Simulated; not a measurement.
InGa₃N₄

Space group P3m1. The cell comes from a database of computed structures, not from a measurement.

```xyz
8
Lattice="3.3056 0.0000 0.0000 -1.6528 2.8627 0.0000 0.0000 0.0000 10.8252" Properties=species:S:1:pos:R:3 pbc="T T T"
In    0.0000    0.0000   10.8093
Ga    1.6528    0.9542    2.8090
Ga    1.6528    0.9542    7.9891
Ga    0.0000    0.0000    5.3933
N     1.6528    0.9542    0.8656
N     1.6528    0.9542    6.0185
N     0.0000    0.0000    3.4255
N     0.0000    0.0000    8.6080
```

Level of theory: DFT PBE, scalar-relativistic, plane waves, PAW.

What will a map of ρ − Σ ρ(atoms) show?

Ga–N (1.94 Å): Δρ is +0.12 e/Å³ at the midpoint (close to a masked core, so read it with care).
In–N (2.10 Å): Δρ is +0.05 e/Å³ at the midpoint (close to a masked core, so read it with care).
In–In (3.31 Å): Δρ is +0.015 e/Å³ at the midpoint.
Over the whole cell, outside the masked cores, the largest gain lies at the edge of the masked core of N, and the largest loss lies at the edge of the masked cores of In and Ga.
The rearranged charge, half the integral of |Δρ|, is about 0.31 e an atom.
Bader charges: In +1.44, Ga +1.54 and N −1.52 e.

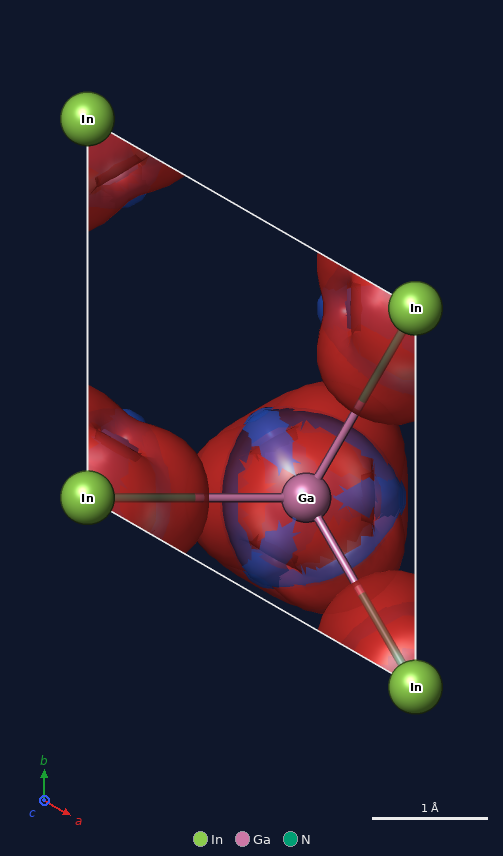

Computed deformation density: red surfaces at +0.08 and blue ones at −0.08 e/Å³, in the conventional cell seen along the c axis (the regions close to the nuclei are left out).

Cores are masked to 0.9 Å (In), 0.8 Å (Ga) and 0.6 Å (N).

Core electrons are frozen (PAW), so the fields are smoothed inside the atomic spheres.

Run time: the run behind this (8 atoms in its input) took 64 s (wall time) on 2 threads of Intel Xeon Platinum 8259CL (Skylake/Cascade Lake), with a peak memory of 0.56 GiB. Launch command: `dft run input.yaml --threads 2 --pin off --max-ram 4096MiB --backend cpu --events-out ev --progress --plain --runs-dir out`. The host was shared, and the program was a development build.
